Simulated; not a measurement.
# MgS: what the fields show

Input

```
crystal:
  lattice:
    - [0.0, 2.8308747665, 2.8308747665]
    - [2.8308747665, 0.0, 2.8308747665]
    - [2.8308747665, 2.8308747665, 0.0]
  atoms:
    - { symbol: Mg, position: [0.0, 0.0, 0.0] }
    - { symbol: S, position: [0.75, 0.75, 0.75] }
kpoints:
  mp_grid: { grid: [6, 6, 6] }
  band_path:
    path:
      - [0.0, 0.0, 0.0]
      - [-0.5, -0.5, 0.0]
      - [-0.375, -0.375, 0.25]
      - [-0.375, 0.0, 0.375]
      - [0.0, 0.0, 0.5]
      - [-0.5, -0.25, 0.25]
    npoints: 1
hamiltonian:
  xc: hse06
scf:
  occupations: { method: fixed }
  n_extra_bands: 4
output:
  forces: true
  stress: true
  eigenvalues: true
  write_density: true
  write_potential: true
  elf: true
  volumetric_format: npy
```

Command:

```sh
dft run input.yaml --threads 4 --pin off --max-ram 4608MiB --backend cpu --events-out ev --progress --plain --runs-dir out
```

Below, planes, directions and counts refer to the conventional cell (a = 5.66 Å, b = 5.66 Å, c = 5.66 Å, α = 90.00°, β = 90.00°, γ = 90.00°).

Space group F-43m; a cell that goes back to a database of computed crystals (as listed there, or changed since), not necessarily the ambient phase; started from the database structure prototype, which need not be the ambient phase.

All numbers below come from an electronic-structure code, DFT, HSE06, plane waves, PAW.

The density is the valence pseudo-density of a PAW calculation; it isn't the true density close to the nuclei.

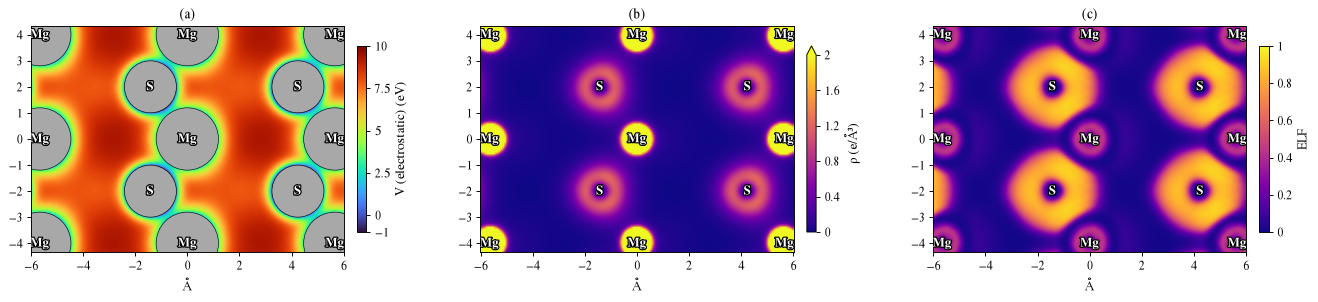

Figure 1. (a) electrostatic potential energy of an electron; (b) valence pseudo-density; (c) electron localisation function on the (011) plane of the conventional cell. Grey discs cover the atomic cores in the potential map.

Question: What does the map show?

Answer: The section cuts through Mg and S sites.
Mg–S (2.45 Å): ρ is about 0.37 e/Å³ halfway; the ELF peaks at about 0.90 in the valence shell of S, 0.9 Å from its nucleus, and falls to about 0.05 next to Mg; a largely ionic contact.
Between the atoms the lowest density in this plane is 0.01 e/Å³.
Outside the cores the potential energy rises away from the atoms and is highest about 2.4 Å from the nearest atoms; its zero is arbitrary.

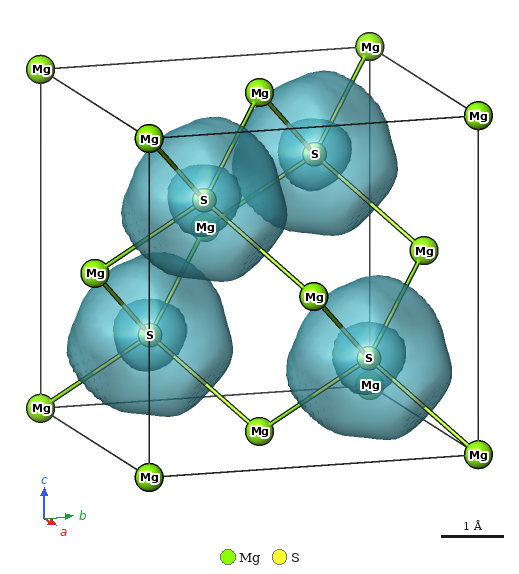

Figure 2. Isosurface of the electron localisation function at 0.75 (cyan), seen slightly off an axis. Only the valence region is drawn (cores and ρ < 0.01 e/Å³ removed). Sticks mark near contacts.

Question: Describe the localisation domains.

Answer: The ELF exceeds this value in four regions wrapped around S (the valence shell of each), counted in one cell of 8 atoms. Any copies at cell faces, edges or corners count once.

Question: Does the calculation make it a metal, or give it a gap?

Answer: It is gapped, with a Kohn–Sham gap of 4.5 eV on the k-point mesh, an upper bound to the gap of this method.

Time and hardware: the HSE06 single point behind this (2 atoms in its input) took 13 s of wall time on 4 threads of Arm Neoverse V2, with a peak memory of 0.95 GiB. The host was shared, so the time is rough. The program was a development build.
